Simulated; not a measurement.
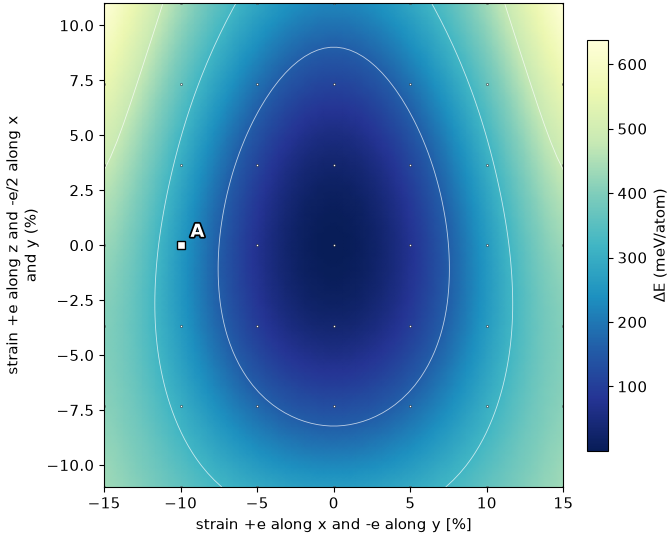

Mo (Im-3m, No. 229; 1 atom in the cell). The energy is mapped over two homogeneous strains (x, y and z along the cube axes). The first coordinate is: strain +e along x and -e along y; the second: strain +e along z and -e/2 along x and y. Nothing is relaxed (symmetry fixes all fractional coordinates). Grid: 7 × 7 points; 28 points were computed and 21 follow by symmetry. Points are written as (first, second). All energies are given in meV/atom relative to the lowest grid point. The calculation used DFT LDA, scalar-relativistic, plane waves, PAW. Settings: cutoff 420 eV, k-mesh 20×20×20, gaussian smearing 0.15 eV, no spin polarisation.

The picture shows a smooth colour map with a few white contour lines, dots at the grid points, the point A. Between grid points the surface is interpolated.

Question: Which way does the force act at A, and how strong is it?

Answer: A, at (−10 %, 0.0 %), is not a stationary point. The computed force is 37 meV/atom for each 1 % towards larger values of the first coordinate and 5.8 meV/atom for each 1 % towards smaller values of the second coordinate.

PAW datasets: the set soft_1.

The run behind this needed 8.6 min of wall time on one thread of Arm Neoverse N1. Launch command: `dft run input.yaml --threads 1 --pin off --max-ram 2048MiB --backend cpu --events-out ev --progress --plain --runs-dir out`. The host was shared, so the time is rough. The program was a development build.
